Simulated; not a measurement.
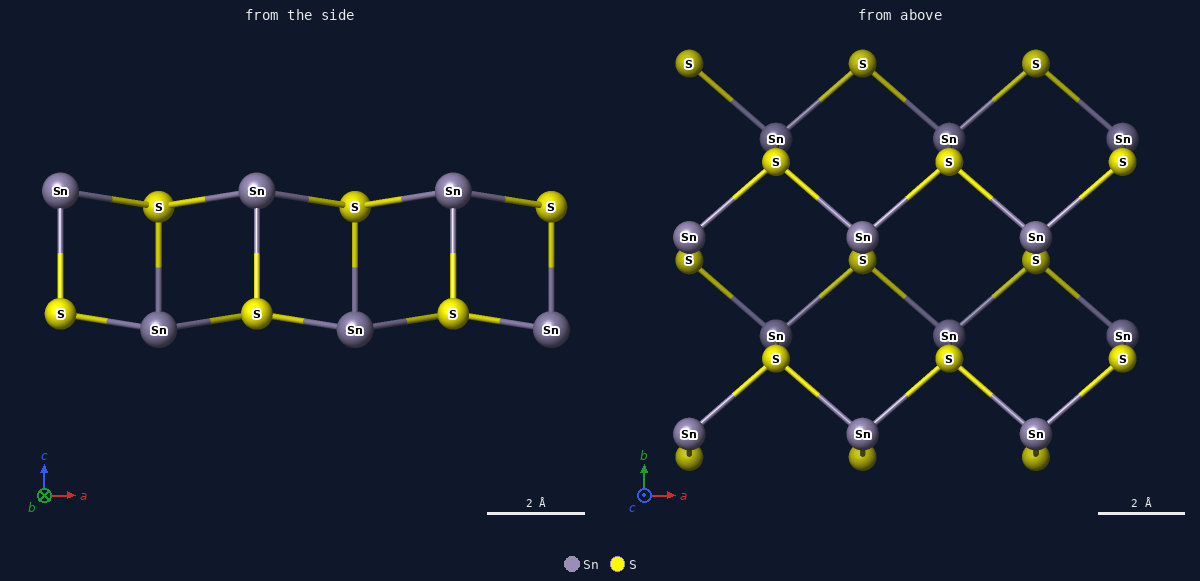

A ball-and-stick picture of a periodic sheet, seen from the side and from above. The surface normal points up in side views; the vacuum is left out. 3×2 cells are drawn in the plane, with atoms at the edges repeated.

The cell holds 2 Sn, 2 S.

### What is the thickness of the slab?

About 2.9 Å from the lowest to the highest atom.

### Go down through the slab and list the planes.

Two planes: SnS / SnS.

### Describe the coordination and connectivity.

About every Sn there are three S in a trigonal pyramidal arrangement at about 2.6 to 2.7 Å. S sits among three Sn in a trigonal pyramidal arrangement at about 2.6 to 2.7 Å. The contacts within bonding distance build SnS layers parallel to the surface.

Starting structure: a structure based on an entry of the Crystallography Open Database, from which a slab or single sheet was cut. The cell was then strained or its atoms displaced on purpose. The atoms were relaxed in a fixed cell with DFT PBE+D3(BJ), scalar-relativistic, plane waves, PAW.

The PBE+D3(BJ) relaxation behind this (4 atoms in its input) needed 72 s of wall time on 2 threads of AMD EPYC 7R43 (Zen 3), with a peak memory of 0.9 GiB. The command was `dft run input.yaml --threads 2 --pin off --max-ram 5120MiB --backend cpu --events-out ev --progress --plain --runs-dir out`. The host was shared, and the program was a development build.
